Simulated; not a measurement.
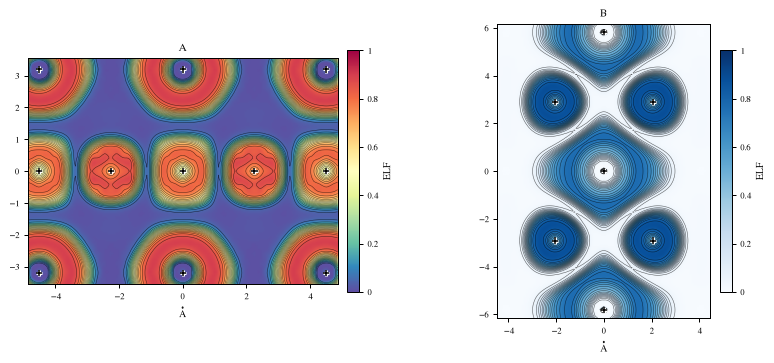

The ELF of 2 systems, each on a plane through atoms (crosses mark nuclei in the plane).

Method: DFT, PBE, plane waves, PAW.

System 1: CsCaF3, the (110) plane of the conventional cell. Space group Pm-3m; a cell that goes back to a database of computed crystals (as listed there, or changed since), not necessarily the ambient phase; started from the database structure prototype, which need not be the ambient phase; computed pressure about 2 GPa in this cell.

```xyz
5
Lattice="4.5161 0.0000 0.0000 0.0000 4.5161 0.0000 0.0000 0.0000 4.5161" Properties=species:S:1:pos:R:3 pbc="T T T"
Cs    0.0000    0.0000    0.0000
Ca    2.2580    2.2580    2.2580
F     0.0000    2.2580    2.2580
F     2.2580    0.0000    2.2580
F     2.2580    2.2580    0.0000
```

System 2: K2Te, the (101) plane of the conventional cell. Space group Fm-3m; started from the antifluorite prototype, which need not be the ambient phase.

**Match each panel to its system.**

Panel A is system 1, CsCaF3: the plane holds Cs, Ca and F. Ca–F (2.26 Å): the ELF peaks at about 0.80 in the valence shell of F, 0.6 Å from its nucleus, and drops to about 0.05 between the two atoms; a closed-shell, largely ionic contact. Panel B is system 2, K2Te: the plane holds Te and K. K–Te (3.56 Å): the ELF peaks at about 0.75 in the valence shell of Te, 1.4 Å from its nucleus, and drops to about 0.05 between the two atoms (no shared electron pair shows on this line).

Wall-clock times: PBE band structure (5 atoms), 1.8 s on 4 threads of Arm Neoverse V2; PBE relaxation (3 atoms), 6.6 s on 2 threads of Arm Neoverse V1. Launch command of the longer: `dft run input.yaml --threads 2 --pin off --max-ram 2211MiB --backend cpu --events-out ev --progress --plain --runs-dir out`. Each time covers all that its run computed. The hosts were shared, and the program was a development build.
